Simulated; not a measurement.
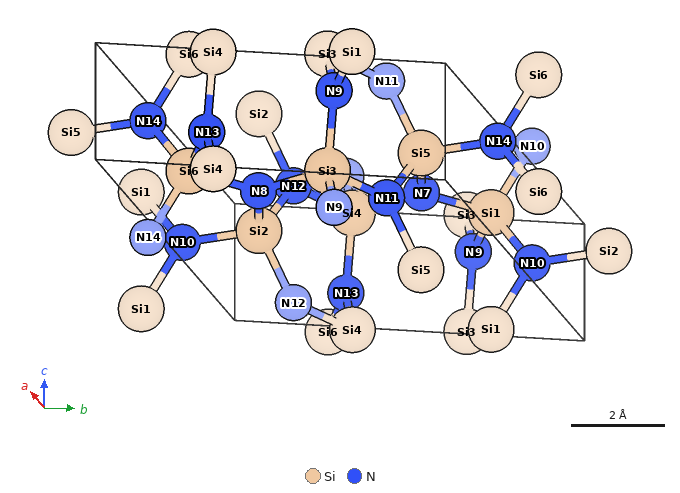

**Figure 1.** The structure as given in the input (ball-and-stick view of the cell of the calculation, seen at an oblique angle; neighbours outside the cell are drawn fainter; atoms are numbered from 1 in the order of the input). Near neighbours in the crystal (not all of them lie inside the picture): Si has 4 N at 1.73 to 1.74 Å; N has 3 Si at 1.73 to 1.74 Å.

# Run report: Si₃N₄, field-gradient calculation

System: Si₃N₄ (14 atoms in the cell).
Method: DFT, PBE, plane-wave PAW, default files, scalar-relativistic, no spin polarisation.

The structure derives from a Materials Project entry. Figures and captions count atoms from 1; the log counts them from 0 in places.

### What the program printed
```
Engine: dft, aarch64-unknown-linux-gnu
Pseudopotentials: kind: paw
Pseudopotential: Si, paw, valence charge 4, recommended cutoff 420 eV (normal), Si.paw
Pseudopotential: N, paw, valence charge 5, recommended cutoff 420 eV (normal), N.paw
Functional definition: PBE
  parameter kappa = 0.804
  parameter beta = 0.06672455060314922
  exchange = pbe_x(kappa = kappa, mu = beta*pi^2/3)
  correlation = pbe_c(beta = beta)
Crystal: 14 atoms, lattice volume = 145.497 Å³
Basis set: ecut = 420 eV, 2823 PW (Γ), exchange–correlation on 108×108×40 points (8 copies of the dense FFT grid, shifted against one another)
Bands: 46, of which v1, the nominal top of the filled ones, is band 32 counted from 1 (31 counted from 0)
Symmetry: 12 space group operations
Space group: P63/m (ITA 176), of the structure as read, at distance tolerance 5.3e-5 Å
k-points: 24 of 160
Non-local potential: Si, projectors of the file, l = 0: 2, l = 1: 2, l = 2: 2
Non-local potential: N, projectors of the file, l = 0: 2, l = 1: 2, l = 2: 1
PAW form: soft (Blöchl's): semilocal exchange-correlation on the pseudo side does not see the compensation charge
PAW one-centre angular grid: Si, 110 points (default); XC on 64 Gauss nodes
PAW one-centre angular grid: N, 110 points (default); XC on 64 Gauss nodes
Initial density: superposition of atomic densities (neutral atoms: chi_scale 0, normalization atom), corrected by the library's trained network
Initial wavefunctions: pseudopotential atomic-orbital guess
Functional: x = pbe(κ = 0.804, μ = 0.2195149727645171), c = pbe(β = 0.06672455060314922)
SCF iter   1: F=—  HF=-6901.747770 eV  |F-HF|=—  |Δ(HF+E_count)|=         —  Δρ=1.52e-3  dr2=1.07e-3  ethr=1.77e-3  ⟨swp⟩=7.2  Hψ=5674  notcnv=0  defer=15
preconditioner: auto → Resta (q_TF=auto, 2.379 Å⁻¹)  ε∞=3.9  [insulator: Δε(μ)=4.349 eV  Ē_g=14.362 eV  σ=0.020 eV  W_gap=1.00  n_scr=32 (ndim 8)  ℏωp=24.6 eV  f_vac=0.034  D(μ)=0.00/eV (n_scr^D=0)  ε∞_Penn≈3.9]
SCF iter   2: F=—  HF=-6901.750114 eV  |F-HF|=—  |Δ(HF+E_count)|=   2.34e-3  Δρ=8.47e-4  dr2=4.09e-4  ethr=1.66e-6  ⟨swp⟩=2.9  Hψ=2494  notcnv=0  defer=188
SCF iter   3: F=—  HF=-6901.750922 eV  |F-HF|=—  |Δ(HF+E_count)|=   8.08e-4  Δρ=1.83e-4  dr2=3.64e-5  ethr=6.39e-7  ⟨swp⟩=2.0  Hψ=1755  notcnv=0  defer=188
SCF iter   4: F=—  HF=-6901.750863 eV  |F-HF|=—  |Δ(HF+E_count)|=   5.95e-5  Δρ=6.16e-5  dr2=5.08e-6  ethr=5.69e-8  ⟨swp⟩=2.0  Hψ=1545  notcnv=0  defer=188
SCF iter   5: F=—  HF=-6901.750867 eV  |F-HF|=—  |Δ(HF+E_count)|=   4.22e-6  Δρ=2.66e-5  dr2=1.30e-6  ethr=7.93e-9  ⟨swp⟩=2.5  Hψ=1719  notcnv=0  defer=188
SCF iter   6: F=-6901.750869 eV  HF=-6901.750869 eV  |F-HF|=1.14e-7  |Δ(HF+E_count)|=   1.62e-6  Δρ=6.03e-6  dr2=7.21e-8  ethr=1.56e-10  ⟨swp⟩=16.4  Hψ=9332  notcnv=0
SCF 1 converged in 6 iterations: F = -6901.750869 eV  dr2 = 7.21e-8
  greatest PAW one-centre occupation: 0.792 electrons in one spin orbital (limit 2), on the N atom at site 7 (counted from 0), in its partial waves of l = 0
```

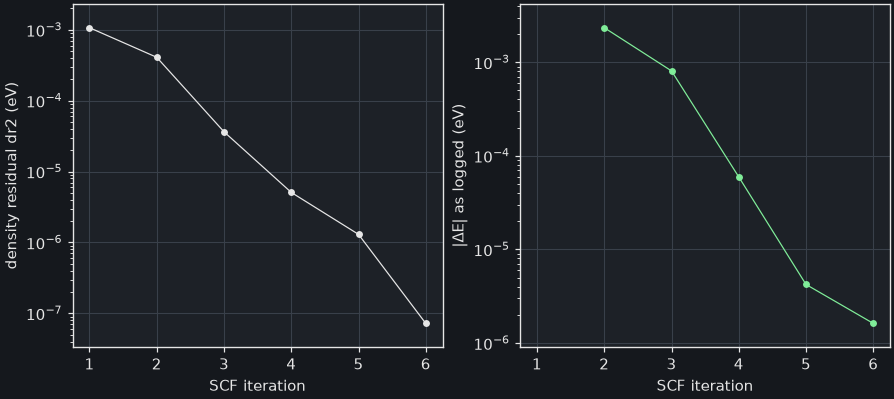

**Figure 2.** Convergence of the self-consistent field: density residual dr2 and size of the energy change against the SCF iteration. The residual falls at every step.

```
SCF converged after 6 iterations
Free energy (F): -6901.750869 eV
Harris-Foulkes:  -6901.750869 eV  (|F-HF|=1.14e-7)
Internal energy: -6901.750869 eV  (E = F + TS)
E sigma→0 (E₀):  -6901.750869 eV
Fermi energy:    10.476952 eV
--- Per-component energies (eV) ---
  E_band       = 63.971468
  E_kinetic    = 1355.143940
  E_local      = -2152.418980  (includes V_loc(G=0)·N_el)
  E_nonlocal   = 510.444028
  E_hartree    = 719.386893
  E_xc         = -828.007648
  E_vxc        = -913.413656  (∫ρ·V_xc dr)
  E_paw        = -4100.910264  (= ΣΔE_a)
  E_vpaw       = -174.555159  (= ΣTr[D̂ρ^β])
  E_aug_tail   = 0.000832  (compensation charges beyond the density's cutoff)
  E_ewald      = -2405.389670
  E_smearing   = -0.000000  (= −TS)
  E_closure    = 0.000000  (closes the sum)
  Σ components = -6901.750869   (vs F -6901.750869, Δ=0.00e0)
--- Forces (eV/Å), atoms counted from 1 ---
  atom   1  Si     0.00883121     0.04569574     0.00000000
  atom   2  Si    -0.03515806     0.03049592     0.00000000
  atom   3  Si     0.04398927     0.01519982     0.00000000
  atom   4  Si    -0.04398927    -0.01519982     0.00000000
  atom   5  Si     0.03515806    -0.03049592     0.00000000
  atom   6  Si    -0.00883121    -0.04569574     0.00000000
  atom   7  N     -0.00000000     0.00000000     0.00000000
  atom   8  N      0.00000000    -0.00000000     0.00000000
  atom   9  N      0.01306574     0.00928856     0.00000000
  atom  10  N     -0.00151126     0.01595954     0.00000000
  atom  11  N      0.01457700    -0.00667099     0.00000000
  atom  12  N     -0.01457700     0.00667099     0.00000000
  atom  13  N     -0.01306574    -0.00928856     0.00000000
  atom  14  N      0.00151126    -0.01595954     0.00000000
  max |Σ_I F_I| component: 1.78e-17 eV/Å
--- Stress (GPa, compression-positive) ---
        5.686516       0.000001       0.000000
       -0.000001       5.686516       0.000000
        0.000000       0.000000       5.801592
  P = ⅓ Tr σ = 5.7249 GPa (57.249 kbar)
--- PAW observables at the nuclei: V_zz in 10²¹ V/m², potentials from the cell's mean, atoms counted from 1 ---
  atom   1  Si V_zz =    +0.955321   η = 0.4805   by run symmetry: allowed
            electrostatic potential = -1359.925747 V   contact ρ = 12804.218105 e/Å³
  atom   2  Si V_zz =    +0.955321   η = 0.4805   by run symmetry: allowed
            electrostatic potential = -1359.925747 V   contact ρ = 12804.218108 e/Å³
  atom   3  Si V_zz =    +0.955321   η = 0.4805   by run symmetry: allowed
            electrostatic potential = -1359.925747 V   contact ρ = 12804.218109 e/Å³
  atom   4  Si V_zz =    +0.955321   η = 0.4805   by run symmetry: allowed
            electrostatic potential = -1359.925747 V   contact ρ = 12804.218109 e/Å³
  atom   5  Si V_zz =    +0.955321   η = 0.4805   by run symmetry: allowed
            electrostatic potential = -1359.925747 V   contact ρ = 12804.218108 e/Å³
  atom   6  Si V_zz =    +0.955321   η = 0.4805   by run symmetry: allowed
            electrostatic potential = -1359.925747 V   contact ρ = 12804.218105 e/Å³
  atom   7  N  V_zz =    -4.910195   η = 0.0000   by run symmetry: allowed   C_q = -2.4268 MHz
            electrostatic potential = -516.466517 V   contact ρ = 1411.779675 e/Å³
  atom   8  N  V_zz =    -4.910195   η = 0.0000   by run symmetry: allowed   C_q = -2.4268 MHz
            electrostatic potential = -516.466517 V   contact ρ = 1411.779675 e/Å³
  atom   9  N  V_zz =    -4.941064   η = 0.0652   by run symmetry: allowed   C_q = -2.4421 MHz
            electrostatic potential = -516.066238 V   contact ρ = 1411.719989 e/Å³
  atom  10  N  V_zz =    -4.941064   η = 0.0652   by run symmetry: allowed   C_q = -2.4421 MHz
            electrostatic potential = -516.066238 V   contact ρ = 1411.719989 e/Å³
  atom  11  N  V_zz =    -4.941064   η = 0.0652   by run symmetry: allowed   C_q = -2.4421 MHz
            electrostatic potential = -516.066238 V   contact ρ = 1411.719989 e/Å³
  atom  12  N  V_zz =    -4.941064   η = 0.0652   by run symmetry: allowed   C_q = -2.4421 MHz
            electrostatic potential = -516.066238 V   contact ρ = 1411.719989 e/Å³
  atom  13  N  V_zz =    -4.941064   η = 0.0652   by run symmetry: allowed   C_q = -2.4421 MHz
            electrostatic potential = -516.066238 V   contact ρ = 1411.719989 e/Å³
  atom  14  N  V_zz =    -4.941064   η = 0.0652   by run symmetry: allowed   C_q = -2.4421 MHz
            electrostatic potential = -516.066238 V   contact ρ = 1411.719989 e/Å³
--- Band table (eV; the first three rows and the last of 24) ---
  k-point 0: bands = ["-9.9353", "-8.4722", "-8.4722", "-7.8416", "-7.6950", "-7.6950", "-6.4524", "-6.1324", "0.2084", "0.2084", "0.2866", "0.9425", "0.9425", "2.4592", "2.4592", "3.3321", "3.7257", "4.2431", "4.2431", "4.4112", "4.4112", "4.9809", "4.9809", "5.0080", "5.5178", "6.7468", "6.7468", "7.0131", "7.0131", "7.8328", "7.9012", "8.0951", "12.6419", "13.0575", "13.2066", "13.2066", "13.5247", "13.5247", "14.2613", "15.8014", "16.3421", "16.3421", "17.0111", "17.8555", "17.8555", "18.1202"]
  k-point 1: bands = ["-9.8146", "-8.3633", "-8.3633", "-7.7568", "-7.6010", "-7.6010", "-6.4040", "-6.1140", "0.2269", "0.2269", "0.3652", "0.9672", "0.9672", "2.5054", "2.5054", "3.2041", "3.3473", "3.9030", "3.9030", "3.9846", "3.9846", "4.8547", "4.9061", "4.9061", "5.1254", "6.7227", "6.7227", "7.0391", "7.0391", "7.4067", "7.5313", "8.2588", "13.3957", "13.4772", "13.7801", "13.7801", "13.9210", "13.9210", "14.4724", "15.8624", "16.2472", "16.2472", "17.3199", "17.6105", "17.6105", "17.7000"]
  k-point 2: bands = ["-9.4610", "-8.0505", "-8.0505", "-7.5215", "-7.3396", "-7.3396", "-6.2794", "-6.0936", "0.1600", "0.1600", "0.5832", "0.9107", "0.9107", "2.1233", "2.5393", "2.5393", "3.1098", "3.1098", "3.1346", "3.3427", "3.3427", "4.2132", "4.6547", "4.8761", "4.8761", "6.5365", "6.6462", "6.6462", "6.9639", "7.0215", "7.0215", "8.2952", "14.2715", "14.2715", "14.3845", "14.9109", "14.9109", "14.9910", "15.0854", "15.8692", "15.9226", "15.9226", "16.5167", "16.5167", "17.0737", "17.4997"]
  k-point 23: bands = ["-7.4143", "-7.4143", "-6.8094", "-6.8094", "-6.7682", "-6.7682", "-6.1363", "-6.1363", "-0.8705", "-0.8705", "-0.3827", "-0.3827", "0.2047", "0.2047", "1.6921", "1.6921", "2.3232", "2.3232", "3.2949", "3.2949", "3.7531", "3.7531", "3.9716", "3.9716", "5.4982", "5.4982", "6.4116", "6.4116", "6.8341", "6.8341", "7.2041", "7.2041", "13.2147", "13.2147", "13.9915", "13.9915", "14.6010", "14.6010", "14.8999", "14.8999", "15.0837", "15.0837", "15.9570", "15.9570", "17.3750", "17.3750"]
--- Löwdin populations: 14 sites ---
  site symbol       q [e]
     0     Si      2.5520
     1     Si      2.5520
     2     Si      2.5520
     3     Si      2.5520
     4     Si      2.5520
     5     Si      2.5520
     6      N      5.9801
     7      N      5.9801
     8      N      5.9701
     9      N      5.9701
    10      N      5.9701
    11      N      5.9701
    12      N      5.9701
    13      N      5.9701
  spilling = 0.014175 (of n_electrons = 64.000000)
```

### File populations.tsv
```
# site	symbol	l	j	q
# orbitals = lowdin
# n_electrons = 64.000000
# spilling = 0.014175
0	Si	0_3S	-	0.797359
0	Si	1_3P	-	1.754604
1	Si	0_3S	-	0.797359
1	Si	1_3P	-	1.754604
2	Si	0_3S	-	0.797359
2	Si	1_3P	-	1.754604
3	Si	0_3S	-	0.797359
3	Si	1_3P	-	1.754604
4	Si	0_3S	-	0.797359
4	Si	1_3P	-	1.754604
5	Si	0_3S	-	0.797359
5	Si	1_3P	-	1.754604
6	N	0_2S	-	1.376784
6	N	1_2P	-	4.603297
7	N	0_2S	-	1.376784
7	N	1_2P	-	4.603297
8	N	0_2S	-	1.366842
8	N	1_2P	-	4.603302
9	N	0_2S	-	1.366842
9	N	1_2P	-	4.603302
10	N	0_2S	-	1.366842
10	N	1_2P	-	4.603302
11	N	0_2S	-	1.366842
11	N	1_2P	-	4.603302
12	N	0_2S	-	1.366842
12	N	1_2P	-	4.603302
13	N	0_2S	-	1.366842
13	N	1_2P	-	4.603302
```

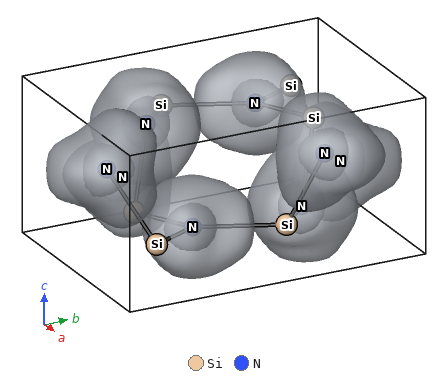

**Figure 3.** Isosurface of the ELF at 0.7 (grey), seen slightly off an axis. Only the valence region is drawn (cores and ρ < 0.01 e/Å³ removed). Sticks mark near contacts. The outline is the cell set on symmetry axes. Profiles from the grid: Si–N (1.73 Å): the ELF peaks at about 0.90 between the atoms, which marks a polar covalent bond. The plotted fields are those of the smooth pseudo-waves, so they aren't physical inside the PAW spheres.

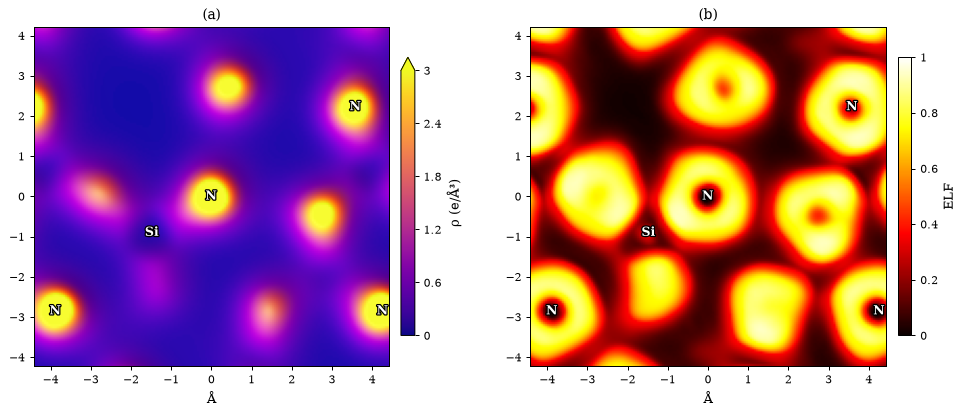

**Figure 4.** (a) valence pseudo-density; (b) electron localisation function on the (111) plane of the conventional cell. The plane passes through Si and N nuclei. Away from the nuclei the density in this plane falls to 0.006 e/Å³ at its lowest.

This output came from the following input.

### The input
```yaml
crystal:
  lattice:
    - [7.6045444358, 0.0, 0.0]
    - [-3.8022722179, 6.5857286656, 0.0]
    - [0.0, 0.0, 2.90519908]
  atoms:
    - { symbol: Si, position: [0.23108243, 0.82494615, 0.75] }
    - { symbol: Si, position: [0.40613628, 0.23108243, 0.25] }
    - { symbol: Si, position: [0.82494615, 0.59386372, 0.25] }
    - { symbol: Si, position: [0.17505385, 0.40613628, 0.75] }
    - { symbol: Si, position: [0.59386372, 0.76891757, 0.75] }
    - { symbol: Si, position: [0.76891757, 0.17505385, 0.25] }
    - { symbol: "N", position: [0.3333333333, 0.6666666667, 0.75] }
    - { symbol: "N", position: [0.6666666667, 0.3333333333, 0.25] }
    - { symbol: "N", position: [0.96919449, 0.6698534, 0.75] }
    - { symbol: "N", position: [0.29934109, 0.96919449, 0.25] }
    - { symbol: "N", position: [0.6698534, 0.70065891, 0.25] }
    - { symbol: "N", position: [0.3301466, 0.29934109, 0.75] }
    - { symbol: "N", position: [0.03080551, 0.3301466, 0.25] }
    - { symbol: "N", position: [0.70065891, 0.03080551, 0.75] }
kpoints:
  mp_grid: { grid: [4, 4, 10] }
scf:
  occupations: { method: fermi_dirac, width: 0.02 }
hamiltonian:
  xc: pbe
  pseudopotentials: { kind: paw }
output:
  forces: true
  stress: true
  populations: true
  efg:
    quadrupole_moments_barn: { "N": 0.02044 }
    contact_densities: true
  write_density: true
  write_potential: true
  elf: true
  volumetric_format: npy
```

Launched with:
```bash
dft run input.yaml --threads 1 --pin off --max-ram 2560MiB --backend cpu --events-out ev --progress --plain --runs-dir out
```

### Results in brief

| quantity | value |
| --- | --- |
| outcome | converged |
| space group (tolerance 0.01 Å) | P6₃/m (176) |
| electrons treated | 64 |
| free energy | −6901.7509 eV |
| Fermi energy | 10.477 eV |
| gap on the k-point mesh | 4.35 eV |
| pressure | 5.72 GPa |
| field gradient V_zz (10²¹ V/m²) | Si 0.96, Si 0.96, Si 0.96, Si 0.96, Si 0.96, Si 0.96, N −4.91, N −4.91 (the first 8 of 14 sites) |
| largest force (length of the vector) | 0.047 eV/Å |
| hardware | 1 thread of Arm Neoverse V1, 24 GiB of memory available, shared host |
| wall time | 17 s |
| peak memory | 0.45 GiB |

### Notes

The cell is under a pressure of 5.7 GPa at this level, so it is not at its volume of zero pressure.
